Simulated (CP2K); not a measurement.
**A series of single points on Sc**

System: Sc (P6₃/mmc, 2 atoms in the cell).
Method: Kohn-Sham DFT of a periodic cell, PBEsol, GTH-PBE with UZH-TZVP basis, no spin polarisation (CP2K 2026.2).

The 6 runs differ only in the geometry, by an even scaling of the cell at fixed fractional positions. The structure derives from an entry of the Crystallography Open Database.

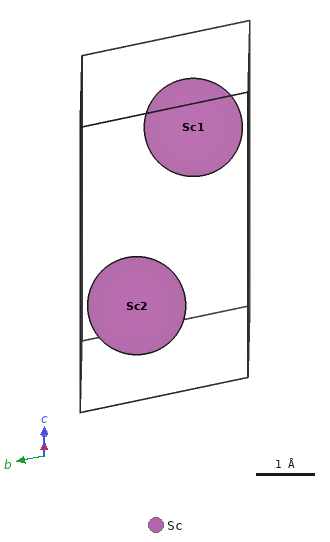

Figure 1. The structure of run 4 (spheres-only view of the cell of the calculation, seen at an oblique angle; atoms are numbered from 1 in the order of the input). An atom can appear more than once, as a periodic image.

**Input of run 4**
```
&GLOBAL
  PROJECT sc_eos
  RUN_TYPE ENERGY_FORCE
  PRINT_LEVEL LOW
&END GLOBAL
&FORCE_EVAL
  METHOD QS
  STRESS_TENSOR ANALYTICAL
  &DFT
    BASIS_SET_FILE_NAME BASIS_MOLOPT_UZH
    POTENTIAL_FILE_NAME POTENTIAL_UZH
    WFN_RESTART_FILE_NAME previous-RESTART.kp
    &MGRID
      CUTOFF 450
      REL_CUTOFF 60
      NGRIDS 4
    &END MGRID
    &QS
      METHOD GPW
      EPS_DEFAULT 1.0E-10
    &END QS
    &KPOINTS
      SCHEME MONKHORST-PACK 9 9 5
      GAMMA_CENTERED T
      SYMMETRY T
      SYMMETRY_BACKEND SPGLIB
    &END KPOINTS
    &SCF
      SCF_GUESS RESTART
      EPS_SCF 1.0E-6
      MAX_SCF 100
      ADDED_MOS 16
      CHOLESKY OFF
      EPS_EIGVAL 1.0E-7
      &DIAGONALIZATION ON
        ALGORITHM STANDARD
      &END DIAGONALIZATION
      &MIXING ON
        METHOD BROYDEN_MIXING
        ALPHA 0.4
        BETA 1.5
        NBUFFER 8
      &END MIXING
      &SMEAR ON
        METHOD FERMI_DIRAC
        ELECTRONIC_TEMPERATURE 580.23
      &END SMEAR
    &END SCF
    &XC
      &XC_FUNCTIONAL
        &GGA_X_PBE_SOL
        &END GGA_X_PBE_SOL
        &GGA_C_PBE_SOL
        &END GGA_C_PBE_SOL
      &END XC_FUNCTIONAL
    &END XC
    &PRINT
      &KPOINTS ON
      &END KPOINTS
      &MULLIKEN ON
      &END MULLIKEN
      &MO ON
        ENERGIES T
        OCCUPATION_NUMBERS T
        &EACH
          QS_SCF 0
        &END EACH
        ADD_LAST NUMERIC
      &END MO
    &END PRINT
  &END DFT
  &SUBSYS
    &CELL
      A 3.3309145459 0.0000000000 0.0000000000
      B -1.6654572730 2.8846566146 0.0000000000
      C 0.0000000000 0.0000000000 5.3082235343
      PERIODIC XYZ
    &END CELL
    &COORD
      SCALED
      Sc  0.6666666667 0.3333333333 0.7500000000
      Sc  0.3333333333 0.6666666667 0.2500000000
    &END COORD
    &KIND Sc
      BASIS_SET TZVP-MOLOPT-PBE-GTH-q11
      POTENTIAL GTH-PBE-q11
    &END KIND
    &PRINT
      &ATOMIC_COORDINATES ON
      &END ATOMIC_COORDINATES
      &CELL ON
      &END CELL
      &SYMMETRY ON
      &END SYMMETRY
    &END PRINT
  &END SUBSYS
  &PRINT
    &FORCES ON
    &END FORCES
    &STRESS_TENSOR ON
    &END STRESS_TENSOR
  &END PRINT
&END FORCE_EVAL
```

Command:
```bash
OMP_NUM_THREADS=1 cp2k.psmp -i sc_eos.inp -o sc_eos.out
```

Run 2 differs from it as follows:
```diff
-      A 3.3309145459 0.0000000000 0.0000000000
-      B -1.6654572730 2.8846566146 0.0000000000
-      C 0.0000000000 0.0000000000 5.3082235343
+      A 3.2642783016 0.0000000000 0.0000000000
+      B -1.6321391508 2.8269479342 0.0000000000
+      C 0.0000000000 0.0000000000 5.2020304526
```

**Results, with one run withheld**

| run | volume per atom (Å³) | free energy per atom, from the lowest run given (meV) | pressure (GPa) |
| --- | --- | --- | --- |
| 1 | 23.502 | 0.00 | 0.45 |
| 2 | 24.002 | ? | ? |
| 3 | 24.502 | 4.53 | −1.84 |
| 4 | 25.502 | 22.13 | −3.75 |
| 5 | 26.002 | 35.14 | −4.58 |
| 6 | 26.502 | 50.64 | −5.34 |

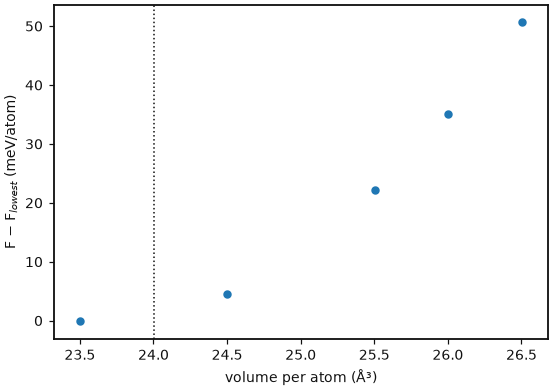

Figure 2. Free energy per atom of the runs given; the dotted line marks run 2.

Estimate the energy of run 2 from the others.

A cubic polynomial in V^(−2/3) (the Birch–Murnaghan form), fitted to the 5 runs given, misses them by under 0.01 meV per atom. With x = V^(−2/3) − 0.11646 Å⁻², it reads F = 14.81 − 6338.9 x + 6.7567e+05 x² − 1.89e+06 x³ (meV per atom). At run 2 it gives 0.48 meV per atom, and the run itself gives 0.48. The slope of the fit gives a pressure −dF/dV of −0.74 GPa there, and the run prints −0.74 GPa. The fit has its minimum at 23.686 Å³ per atom, where V d²F/dV² gives 57.3 GPa. Cell shape and fractional positions are held, so this is the stiffness under even scaling; the relaxed bulk modulus wasn't computed.

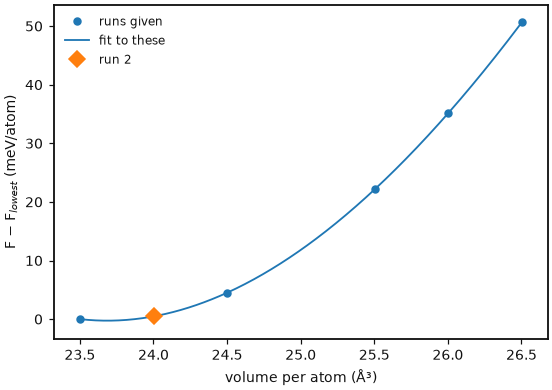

Figure 3. The fit and the withheld run.

**Some lines of the output (run 2)**
```
[...]
 CELL| Volume [angstrom^3]:                                            48.004050
 CELL_REF| Volume [angstrom^3]:                                        48.004050
                        Smear method:                                FERMI_DIRAC
  Step     Update method      Time    Convergence         Total energy    Change
  Fermi energy:                                                 0.28516103378965
  Total energy:                                               -93.10418280857660
  Total energy (extrapolated to T->0):                        -93.10354167852699
 MO| E(Fermi):            0.285161 a.u.          7.759626 eV
```

Run times: 6 timed runs behind this (PBEsol single point; inputs of 2 atoms) took 46 to 51 s of wall time each (median 49 s), on one thread of Arm Neoverse V2. The hosts were shared with other jobs, which can slow a run.
